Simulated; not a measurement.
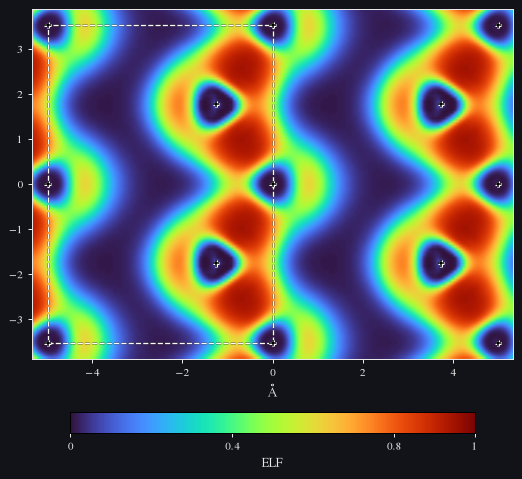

The electron localisation function on a plane through atoms (crosses mark nuclei in the plane).

Level of theory: DFT PBEsol, scalar-relativistic, plane waves, PAW.

Candidates:
A. BP, a = 4.99 Å, b = 4.99 Å, c = 4.99 Å, α = 90.00°, β = 90.00°, γ = 90.00°. Space group F-43m; changed on purpose from its base cell (Ga replaced by B, lengths x 0.900, strained and moved within the space group); computed pressure about −28 GPa in this cell.
B. AlAgS₂, a = 3.50 Å, b = 3.50 Å, c = 6.84 Å, α = 90.00°, β = 90.00°, γ = 120.00°. Space group P1; changed on purpose from its base cell (one atom moved); not relaxed (largest force 1.2 eV/Å).

> Which candidate gave the map?

Candidate A: BP on the (101) plane of the conventional cell, which holds B and P. B–P (2.16 Å): the ELF peaks at about 0.95 between the atoms (a covalent bond).

Of two timed runs behind this (PBEsol single point; inputs of 2 to 4 atoms), the shorter took 3.4 s of wall time and the longer 52 s, on one thread (processor not recorded). The program was a development build.
